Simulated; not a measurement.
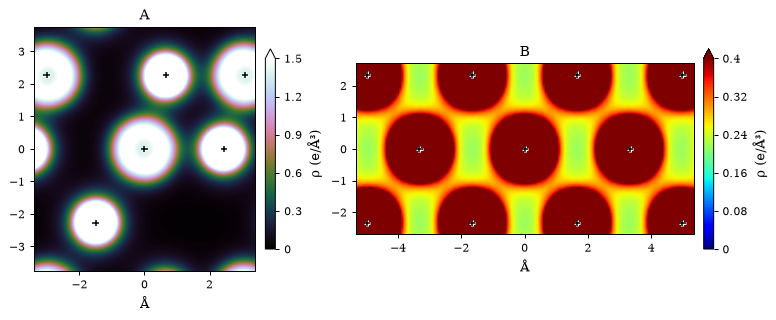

The valence charge density (pseudo) of 2 systems, each on a plane through atoms (crosses mark nuclei in the plane).

Method: Kohn-Sham DFT of a periodic cell, PBE, built-in PAW.

System 1: Ta, the (110) plane of the conventional cell. Space group Im-3m.

```
Ta
1.0
     3.32443    0.00000    0.00000
     0.00000    3.32443    0.00000
     0.00000    0.00000    3.32443
Ta
2
Direct
  0.00000 0.00000 0.00000
  0.50000 0.50000 0.50000
```

System 2: La2O3, the (110) plane of the conventional cell. Space group P-3m1; a cell that goes back to a database of computed crystals (as listed there, or changed since), not necessarily the ambient phase.

Q: Which map belongs to which system?

A: Panel A is system 2, La2O3: the plane holds La and O. La–O (2.36 Å): the density is about 0.51 e/Å³ at the midpoint. Panel B is system 1, Ta: the plane holds Ta. Ta–Ta (2.88 Å): ρ is about 0.3 e/Å³ halfway.

Wall times: PBE single point, 0.5 s; PBE band structure (5 atoms), 7.8 s. They ran on 2 threads of Arm Neoverse V2. Each time covers all that its run computed. The hosts were shared with other jobs. The program was a development build.
